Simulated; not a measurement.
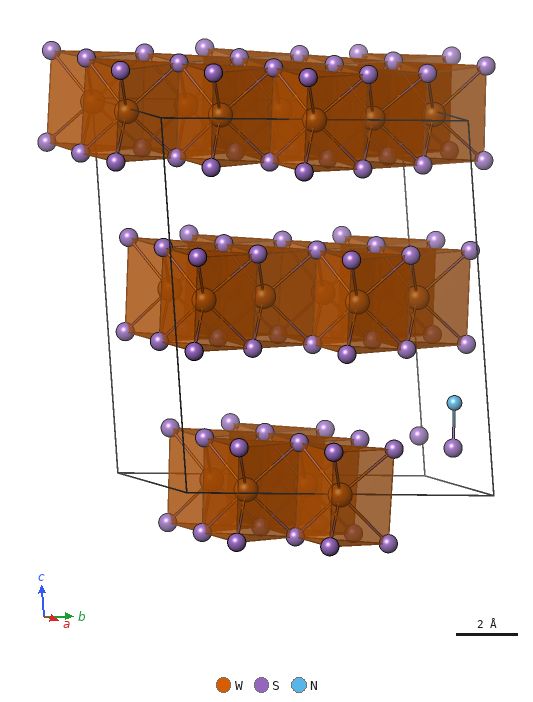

The structure as given in the input (polyhedral view of the cell of the calculation, seen at an oblique angle; polyhedra are completed across the faces of the cell). An atom can appear more than once, as a periodic image.

## Single-point calculation of W$_{16}$S$_{32}$N (part 1 of 2)

W$_{16}$S$_{32}$N (defect cell, 49 atoms in the cell), computed with DFT PBE, scalar-relativistic, plane waves, PAW, spin-polarised.

The structure derives from an entry of the Crystallography Open Database.

### What the program printed
```
Warning: the band count 229 (scf.n_extra_bands) hosts the net moment |M| = 0.1000 μB (N_el = 421) but caps the reachable moment at 2·n_bands − N_el = 37.0000 μB, below the 260 bands that the automatic rule leaves for it — a moment growing past the seed, or the majority channel's smearing tail, pins there with fewer empty majority states than that count leaves; raise or omit scf.n_extra_bands unless the cap is intended
Warning: checkpoint.read: spin seed differs: saved 8b0e6331b616…, current 6ed17028ce5d…; the loaded state replaces the seed-built initial guess (but the starting_ns of a DFT+U solve that opens without the state's occupation matrices), so the run may converge into the producing seed's basin, or, where the symmetry group that follows from this deck's starting moments and starting_ns does not hold the saved magnetisation, lose that magnetisation at its first build. Where atoms have moved since the state was saved, this difference can also decide whether moments are moved with them. A self-consistent run of this deck without the state starts from its starting moments and, under a DFT+U term, its starting_ns
scf.n_extra_bands = 18 over 211 filled bands (N_el = 421.0): the run solves 229 bands
Engine: dft, aarch64-unknown-linux-gnu
Pseudopotentials: kind: paw
Pseudopotential: W, paw, valence charge 14, recommended cutoff 420 eV (normal), W.paw
Pseudopotential: S, paw, valence charge 6, recommended cutoff 420 eV (normal), S.paw
Pseudopotential: N, paw, valence charge 5, recommended cutoff 420 eV (normal), N.paw
Functional definition: PBE
  parameter kappa = 0.804
  parameter beta = 0.06672455060314922
  exchange = pbe_x(kappa = kappa, mu = beta*pi^2/3)
  correlation = pbe_c(beta = beta)
Crystal: 49 atoms, lattice volume = 851.708 Å³
Basis set: ecut = 420 eV, 16669 PW (Γ), exchange–correlation on 90×150×180 points (8 copies of the dense FFT grid, shifted against one another)
Bands: 229, of which v1, the nominal top of the filled ones, is band 211 counted from 1 (210 counted from 0)
Symmetry: 1 space group operations
Space group: P1 (ITA 1), of the structure as read, at distance tolerance 9.5e-5 Å
Magnetic group: BNS 1.1 (UNI 1), of the structure as read, at distance tolerance 9.5e-5 Å
k-points: 2
Non-local potential: W, projectors of the file, l = 0: 3, l = 1: 2, l = 2: 2, l = 3: 1
Non-local potential: S, projectors of the file, l = 0: 2, l = 1: 2, l = 2: 2
Non-local potential: N, projectors of the file, l = 0: 2, l = 1: 2, l = 2: 1
PAW form: soft (Blöchl's): semilocal exchange-correlation on the pseudo side does not see the compensation charge
PAW one-centre angular grid: W, 590 points (default); XC on 64 Gauss nodes
PAW one-centre angular grid: S, 110 points (default); XC on 64 Gauss nodes
PAW one-centre angular grid: N, 110 points (default); XC on 64 Gauss nodes
Initial density: read from a saved state, or passed on in memory by an earlier SCF of this step, an earlier step, the calling program or the single point that the run made first
Stability of the state it starts from, as read at its close in the collinear treatment: not read negative (Ritz values of 1 − χ₀K, real part plus size of imaginary part, from 0.86 to 0.93, by its mixing steps under no symmetry); its run was given moments
Starting moments: Σ|m| = 0.1 μB on 4 of 49 sites; this step starts from the density that it was given
Initial wavefunctions: pseudopotential atomic-orbital guess
Functional: x = pbe(κ = 0.804, μ = 0.2195149727645171), c = pbe(β = 0.06672455060314922)
iter 1 solved again at ethr=3.22e-6 eV; its pass at ethr=3.10e-3 eV (dr2=1.36e-2 eV) is discarded
SCF iter   1: F=—  HF=-195440.941407 eV  |F-HF|=—  |Δ(HF+E_count)|=         —  Δρ=3.41e-6 (↑3.23e-6 ↓3.41e-6)  dr2=3.77e-7  dr2_m=1.36e-9  M=0.170 μB ∫|m|=0.288 μB  β_m=0.30  ethr=3.22e-6  ⟨swp⟩=3.0  Hψ=5974  notcnv=0
eigensolver tolerance schedule: the retry pair's looser diagonalisation over-reported the residual by 35986.49 of it (diagonalisation noise at an unbounded share of the residual, at the tolerance the schedule requests for it); recorded, not acted on — ethr = c·dr2/N_el stays at c = 1.0e-1
preconditioner: auto → Resta (q_TF=auto, 2.426 Å⁻¹)  ε∞=8.7  [insulator: Δε(μ)=0.058 eV  Ē_g=7.844 eV  σ=0.050 eV  W_gap=0.58  n_scr=212 (ndim 8)  ℏωp=21.8 eV  f_vac=0.013  D(μ)=11.11/eV (n_scr^D=54)  ε∞_Penn≈8.7]
spin=Collinear: Resta preconditioning applied to the charge; magnetization (m = ρ↑ − ρ↓) channel mixes plain (no charge-response kernel on spin).
SCF iter   2: F=—  HF=-195440.941196 eV  |F-HF|=—  |Δ(HF+E_count)|=   2.12e-4  Δρ=2.79e-6 (↑1.37e-6 ↓2.79e-6)  dr2=2.41e-7  dr2_m=6.83e-9  M=0.170 μB ∫|m|=0.288 μB  β_m=0.25  ethr=8.94e-11  ⟨swp⟩=4.5  Hψ=2886  notcnv=0
SCF iter   3: F=-195440.941196 eV  HF=-195440.941196 eV  |F-HF|=1.03e-8  |Δ(HF+E_count)|=   1.39e-8  Δρ=7.56e-7 (↑7.52e-7 ↓7.56e-7)  dr2=2.01e-8  dr2_m=2.79e-11  M=0.170 μB ∫|m|=0.288 μB  ethr=2.38e-11  ⟨swp⟩=5.8  Hψ=2956  notcnv=0
SCF 1 converged in 3 iterations: F = -195440.941196 eV  dr2 = 2.01e-8
  greatest PAW one-centre occupation: 1.000 electrons in one spin orbital (limit 2), on the W atom at site 15 (counted from 0), in its partial waves of l = 0
NSCF: frozen V_eff on 2 k-points
SCF converged after 3 iterations
Magnetization: 0.1698 μB (210.5849 up, 210.4151 down)
Absolute magnetization: 0.2900 μB (∫|ρ↑−ρ↓|, with the PAW one-centre terms)
Spin contamination: 0.0366 ħ² per cell (⟨S²⟩ above its minimum at these occupations)
Per-site moments (μB) at R_I (Å): [(-0.0032127988256379844, 0.9877897784899414), (-0.00040741443931336096, 0.987657299915863), (0.0004432163565575843, 0.98900402242095), (-0.0017046951555997538, 0.9876243367742399), (-0.0022510628504940344, 0.9908537657456339), (-0.0011529300520360958, 0.9911494519670047), (0.000845304472911667, 0.9906581261720865), (0.00017259051630556379, 0.9916580115828554), (0.0014876323328588616, 0.9901682120174216), (-0.00031438057999405046, 0.9910223478509916), (0.01739394154797997, 0.9873199819314449), (0.0023775432763972876, 0.9901304018249406), (0.001772918245737259, 0.9920993511848429), (-0.002245585302227309, 0.9917501355383709), (-0.001397412845250873, 0.9900453596073097), (-0.0011225479094364725, 0.9900210651651341), (0.0008322811889285441, 0.9908373005243026), (0.0013828330280006925, 0.9908432032691086), (0.0001729678287503062, 0.9922669728675447), (-0.0007762827862323352, 0.9889609286887656), (4.5659634107945315e-5, 0.9942274674528225), (-0.0007571394992131508, 0.9890082789587756), (0.0003992811179468859, 0.9930581952571204), (-0.0008699667145070681, 0.9908537657456339), (0.00042217508481570047, 0.9940954237221513), (0.000192679489959558, 0.98900402242095), (0.009068805811705572, 0.9900210651651341), (0.0006936413196328099, 0.9873199819314449), (0.00017718848938609694, 0.9949815785325676), (0.0007416756357890599, 0.9874169109055191), (0.005017580686179538, 0.987657299915863), (-0.001610114701231124, 0.9916025171194145), (-0.0005376884101836946, 0.989281430631847), (-0.0004751446780494372, 0.9905760287135456), (0.000728917509815724, 0.9876243367742399), (0.00024261987465319456, 0.9934617205655957), (-0.0002973293601682222, 0.991499790014316), (0.0006117058517114704, 0.9941382686526633), (-0.00039442616582498273, 0.9901304018249406), (-0.00015611268361582844, 0.9952530025428329), (-0.0006785907884227613, 0.9902526340245679), (0.0008711800647088302, 0.9944959451004171), (-0.0007732457117823343, 0.9925166034575328), (0.0007214254585376014, 0.9928946639415225), (-0.00034242107688639366, 0.9918141674918733), (0.0007456130190632928, 0.9931497428539982), (0.0024784111804686624, 0.9933539630937993), (0.0006130728645680516, 0.6205451256377369), (0.06399655482432087, 0.6205451256377369)]
Free energy (F): -195440.941196 eV
Harris-Foulkes:  -195440.941196 eV  (|F-HF|=1.03e-8)
Internal energy: -195440.927309 eV  (E = F + TS)
E sigma→0 (E₀):  -195440.934252 eV
Entropy (-TS):   -0.013887 eV (-0.283 meV/atom)
Fermi energy:    11.769750 eV
--- Per-component energies (eV) ---
  E_band       = -2923.573414
  E_kinetic    = 10813.503171
  E_local      = -27731.422368  (includes V_loc(G=0)·N_el)
  E_nonlocal   = 964.685915
  E_hartree    = 10969.190606
  E_xc         = -7461.771683
  E_vxc        = -6726.811414  (∫ρ·V_xc dr)
  E_paw        = -156338.294284  (= ΣΔE_a)
  E_vpaw       = -2181.913429  (= ΣTr[D̂ρ^β])
  E_aug_tail   = -0.000906  (compensation charges beyond the density's cutoff)
  E_ewald      = -26656.817761
  E_smearing   = -0.013887  (= −TS)
  E_closure    = 0.000000  (closes the sum)
  Σ components = -195440.941196   (vs F -195440.941196, Δ=0.00e0)
--- Forces (eV/Å), atoms counted from 1 ---
  atom   1  W      0.01844358    -0.00137387    -0.01303751
  atom   2  W      0.00281551    -0.00202759     0.00799871
  atom   3  W     -0.00416954    -0.00087442    -0.00297854
  atom   4  W     -0.00638088    -0.01394076     0.00384239
  atom   5  W     -0.00679439    -0.00993197    -0.00199816
  atom   6  W      0.00440895     0.01305232     0.00713714
  atom   7  W      0.00344318    -0.00490019    -0.00306262
  atom   8  W      0.00273170     0.00204295     0.00101424
  atom   9  W      0.00266336    -0.00428022    -0.01033839
  atom  10  W      0.00045263    -0.00021653    -0.00267918
  atom  11  W      0.00148659     0.01705927    -0.00421795
  atom  12  W     -0.00188360    -0.01001697    -0.00362046
  atom  13  W      0.00410771    -0.00095990    -0.00503782
  atom  14  W      0.00724554     0.00288256    -0.00319187
  atom  15  W     -0.00307837     0.01107890     0.00465232
  atom  16  W      0.00417162    -0.00629886    -0.00336672
  atom  17  S      0.00219852    -0.00677043     0.00070126
  atom  18  S     -0.00592852     0.00442404     0.00054300
  atom  19  S     -0.00084389    -0.00276605    -0.00070037
  atom  20  S     -0.00503366     0.00696531    -0.00918958
  atom  21  S     -0.00264200    -0.00763130     0.00070025
  atom  22  S      0.00451385     0.00280139     0.00393715
  atom  23  S     -0.00597572     0.00406144     0.00291574
  atom  24  S     -0.00479803     0.00657472     0.00342602
  atom  25  S      0.00104622    -0.00163496     0.00386765
  atom  26  S      0.00084284     0.00261153     0.00476343
  atom  27  S      0.00618257     0.00208233     0.00084015
  atom  28  S      0.00194581    -0.00148248     0.00078580
  atom  29  S     -0.00868569    -0.00738967     0.00640575
  atom  30  S      0.00069992     0.00133865     0.00709354
  atom  31  S     -0.00396008    -0.00258672    -0.00368483
  atom  32  S     -0.00037015     0.00742792    -0.00775201
  atom  33  S     -0.00037384     0.00408144    -0.00357236
  atom  34  S      0.00343138     0.00255612    -0.00275678
  atom  35  S      0.00408258     0.00458514    -0.00147404
  atom  36  S      0.00170110     0.00019839    -0.00346658
  atom  37  S      0.00410503    -0.00030578     0.00079133
  atom  38  S     -0.00985251     0.00624185    -0.00312822
  atom  39  S      0.00194205     0.00233259     0.00081624
  atom  40  S      0.00448969    -0.00180471     0.00196893
  atom  41  S     -0.00114889     0.00595511    -0.00105914
  atom  42  S      0.00348387    -0.00396099     0.00164770
  atom  43  S      0.00063372     0.00277938    -0.00513429
  atom  44  S     -0.00504203    -0.00150994     0.00532330
  atom  45  S     -0.00618504    -0.00061191     0.00163706
  atom  46  S     -0.00029850    -0.00819775    -0.00089951
  atom  47  S     -0.00538586     0.00141655     0.00205497
  atom  48  S     -0.01152241    -0.01441489    -0.01576691
  atom  49  N      0.00707759     0.00134509     0.03721685
  max |Σ_I F_I| component: 3.29e-5 eV/Å
--- Band table (eV) ---
  k-point 0 ↑: bands = ["-62.7824", "-62.7819", "-62.7737", "-62.7715", "-62.7658", "-62.7620", "-62.7525", "-62.7483", "-62.7482", "-62.7383", "-62.7272", "-62.7068", "-62.6096", "-62.5895", "-62.5440", "-62.5325", "-27.2498", "-27.2302", "-27.2228", "-27.2219", "-27.2190", "-27.2168", "-27.1657", "-27.1298", "-27.1185", "-27.0841", "-27.0822", "-27.0775", "-27.0765", "-27.0656", "-27.0543", "-27.0520", "-27.0478", "-27.0408", "-27.0380", "-27.0316", "-27.0305", "-27.0241", "-27.0209", "-27.0153",
      "-27.0130", "-27.0021", "-26.9966", "-26.9939", "-26.9834", "-26.9696", "-26.9644", "-26.9534", "-26.9452", "-26.9413", "-26.9127", "-26.9094", "-26.9038", "-26.8932", "-26.8801", "-26.8663", "-26.8524", "-26.8458", "-26.8300", "-26.8037", "-26.8033", "-26.7923", "-26.7808", "-26.7108", "-6.0482", "-3.7745", "-3.5421", "-2.8630", "-2.8099", "-2.6341", "-2.5884", "-2.2380", "-1.8671", "-1.8549", "-1.7911", "-1.6151", "-1.6034", "-1.5709", "-1.5561", "-1.5442",
      "-1.5381", "-1.5229", "-1.5156", "-1.4926", "-1.4614", "-1.4515", "-1.3845", "-1.3296", "-1.2970", "-1.2823", "-1.2591", "-1.2551", "-1.2532", "-1.2321", "-1.2015", "-1.1702", "0.5206", "4.2453", "4.4324", "4.4531", "4.4862", "4.5596", "4.5643", "4.6320", "5.0809", "5.1357", "5.1926", "5.2682", "5.3226", "5.3782", "5.4113", "5.6191", "5.6518", "5.6929", "5.7761", "5.8129", "5.8150", "5.8197", "5.8444", "5.8665",
      "5.9354", "5.9582", "6.0219", "6.5116", "6.5312", "6.5945", "6.6242", "6.6372", "6.6430", "6.6505", "6.7127", "6.7371", "6.7886", "6.8060", "6.8305", "6.8639", "6.9150", "6.9369", "7.2274", "7.3263", "7.3844", "7.4550", "7.5092", "7.5799", "7.6275", "7.7018", "7.7227", "7.7256", "7.7564", "7.7636", "7.7757", "7.7825", "7.8005", "7.8364", "7.8475", "8.1961", "8.2931", "8.3117", "8.3317", "8.3346",
      "8.3685", "8.4045", "8.4619", "8.4722", "8.5060", "8.7191", "8.8046", "8.9397", "8.9949", "9.0469", "9.0588", "9.1340", "9.1476", "9.1739", "9.1875", "9.1894", "9.1966", "9.2126", "9.2304", "9.3802", "9.5153", "9.5416", "9.5871", "9.5908", "9.6728", "9.7332", "9.7918", "9.9008", "9.9054", "9.9165", "9.9554", "10.0402", "10.0587", "10.1409", "10.1546", "10.2003", "10.2165", "10.2216", "10.2494", "10.2822",
      "10.2953", "10.3133", "10.3534", "10.4970", "10.5369", "10.5645", "10.5897", "10.8370", "11.5673", "11.6101", "11.8035", "13.1996", "13.2336", "13.3546", "13.4109", "13.6765", "13.7106", "13.7507", "13.7765", "13.8401", "13.8772", "13.9640", "14.0103", "14.0641", "14.0804", "14.1006", "14.1095", "14.1211", "14.1282"]
```

Time and hardware: the run behind this (49 atoms in its input, 3 SCF iterations) needed 89 s of wall time on 4 threads of Arm Neoverse V2, with a peak memory of 4.3 GiB. The command was `dft run input.yaml --threads 4 --pin off --max-ram 10240MiB --backend cpu --events-out ev --progress --plain --runs-dir out`. The machine was shared, and the program was a development build.
